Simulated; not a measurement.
Here is a crystal structure:

```
CELL_PARAMETERS angstrom
3.28200 0.00000 0.00000
0.00000 4.64145 0.00000
0.00000 0.00000 4.64145
ATOMIC_POSITIONS crystal
Ti 0.00000 0.22899 0.75000
Ti 0.00000 0.77101 0.25000
Ti 0.50000 0.72899 0.75000
Ti 0.50000 0.27101 0.25000
```

Describe what this structure looks like.

Answer. The element is titanium. The atoms follow space group Cmcm (No. 63); the Bravais lattice is base-centred orthorhombic. The cell holds four atoms.

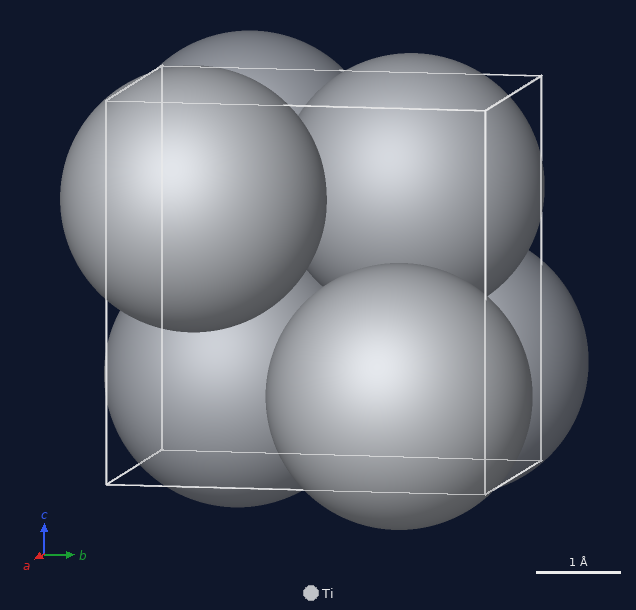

The crystal in a space-filling representation, seen slightly off an axis. Lines trace the edges of the conventional unit cell. Colours: titanium light grey.

The model was built from a measured structure from the Crystallography Open Database. The cell was then strained or its atoms displaced on purpose. A calculation with the program used it as input.

At this level of theory the run's own cell isn't at rest (stretched, at -7 GPa), so its distances can differ from those at equilibrium, the more so the softer the solid.

Run time: the PBEsol single point behind this (2 atoms in its input) took 5.5 s of wall time on 2 threads of Arm Neoverse V2, with a peak memory of 0.52 GiB. The host was shared, and the program was a development build.
